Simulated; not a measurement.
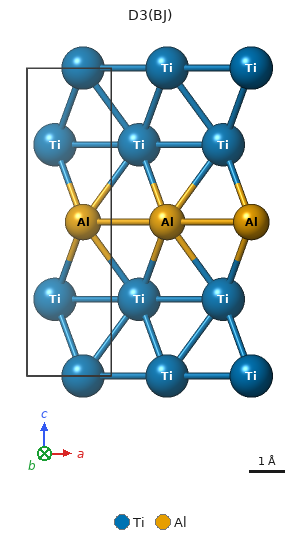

Solid Ti₃Al (set up in P-6m2), relaxed (cell and atoms) with several dispersion corrections. The picture shows the result with D3(BJ). The picture is a ball-and-stick view of the cell of the calculation, repeated 3 × 1 × 1 with one cell outlined, seen along the b axis.

Computed with an electronic-structure code: PBEsol, built-in PAW. Set-up: plane-wave cutoff 420 eV; k-point mesh 10 × 10 × 3; occupations fermi-dirac; smearing width 0.05 eV; no spin polarisation; cell and atoms relaxed; force threshold 0.01 eV/Å.

```csv
dispersion correction,volume (Å³/atom),a (Å),c (Å)
D3(BJ),15.852,2.848,9.029
none,?,?,?
D4,16.413,2.884,9.116
D3(BJ)-ATM,15.994,2.857,9.052
```

Q: Estimate the missing row from the others, and compare with the calculation.

A: With none the volume is the largest of the series, above D4 (16.413). The calculation gives 16.597 Å³/atom (a = 2.895 Å, c = 9.145 Å). In order of volume: D3(BJ) < D3(BJ)-ATM < D4 < none; the spread is 4.7 %.

Each member starts from this one structure; whether another phase lies lower wasn't checked.

Timing: 4 timed runs behind this (inputs of 4 atoms) took 12 to 13 s of wall time each, on 2 threads of Arm Neoverse V2. Among them: PBEsol+D3(BJ) cell relaxation, 12 s; PBEsol cell relaxation, 12 s; PBEsol+D4 cell relaxation, 13 s. Each time covers all that its run computed. The hosts were shared, and the program was a development build.
